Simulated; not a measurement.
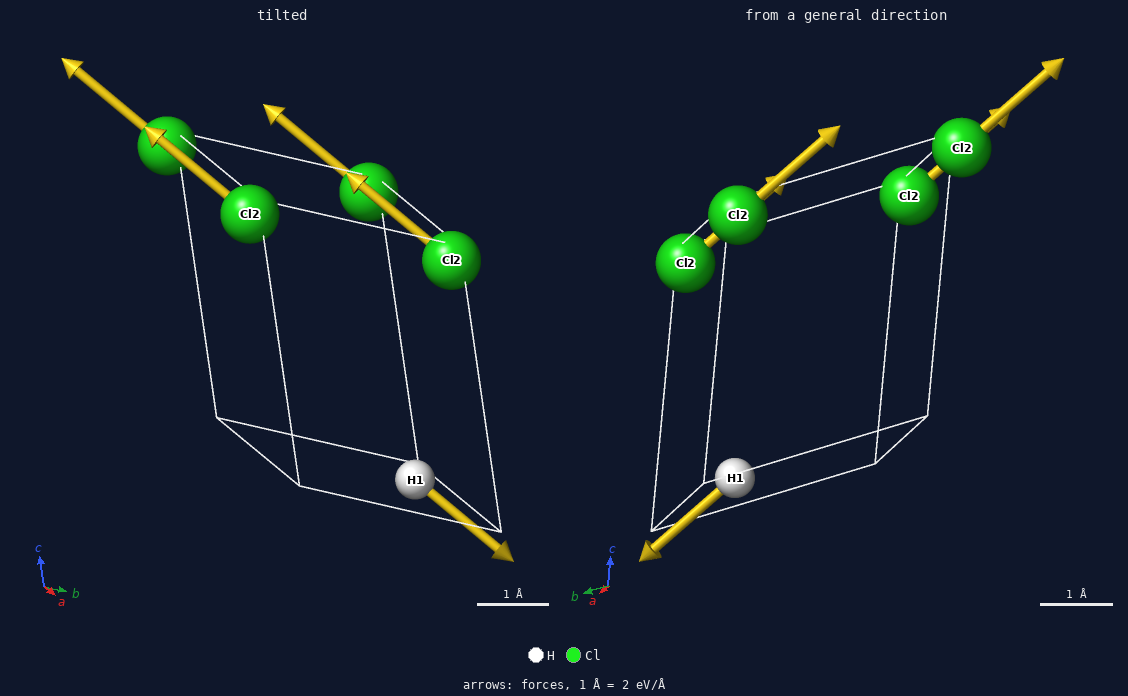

Spheres-only drawing of the structure, looking slightly off an axis and from a general direction. The parallelepiped is the cell (the run's own, in a reduced setting). The arrows are the computed forces on the atoms.

System: HCl. Method used: unnamed code, DFT PBE, scalar-relativistic, plane waves, PAW. It ran with a 420 eV plane-wave basis, k-points about 0.26 Å⁻¹ apart, Gaussian smearing of 0.02 eV, no spin polarisation.

### Could this be the end point of a relaxation?

No. The atoms still feel forces of up to about 3.1 eV/Å, far above a usual threshold of 0.01 to 0.03 eV/Å.

### Which atom feels the largest force?

H1 and Cl2, about 3.1 eV/Å.

The cell started as a structure listed in the Materials Project. The cell was then strained or its atoms displaced on purpose. It was run through an electronic-structure code as a DFT input.

Timing: the PBE single point behind this (2 atoms in its input) took 22 s on one thread (processor not recorded). The command was `dft run input.yaml --threads 1 --pin off --max-ram 1331MiB --backend cpu --events-out ev --progress --plain --runs-dir out`. The program was a development build.
